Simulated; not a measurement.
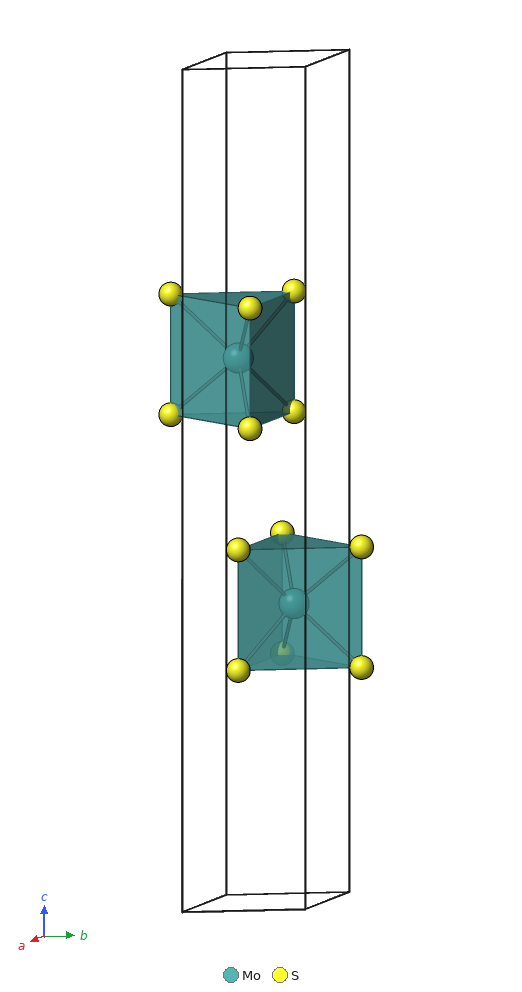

The figure gives a polyhedral picture of the atoms, viewed slightly off an axis. The frame is the simulation cell; atoms at its boundary are shown with their periodic copies. Some atoms of the next cells are drawn as well.

Characterise what is shown.

- The material is MoS₂.
- Counting shared atoms by their share gives 2 Mo, 4 S, or 6 atoms.
- The polyhedra are MoS6 trigonal prisms; they share edges.
- Mo bonds to six S in a trigonal prismatic arrangement. The neighbours of S are three Mo in a trigonal pyramidal arrangement. Not all metal-metal contacts are counted.
- The bonds build MoS2 layers parallel to (001).

Starting structure: a structure listed in the Materials Project. Earlier steps of the study, as a rule a relaxation of our own, may have changed the cell and positions, so they can lie some per cent off the listed ones. It was set up as input for a calculation with the program.

Run time: the run behind this (6 atoms in its input) was stopped at its time limit after 18 min of wall time on one thread of Arm Neoverse V1, with a peak memory of 1.2 GiB. The host was shared, and the program was a development build.
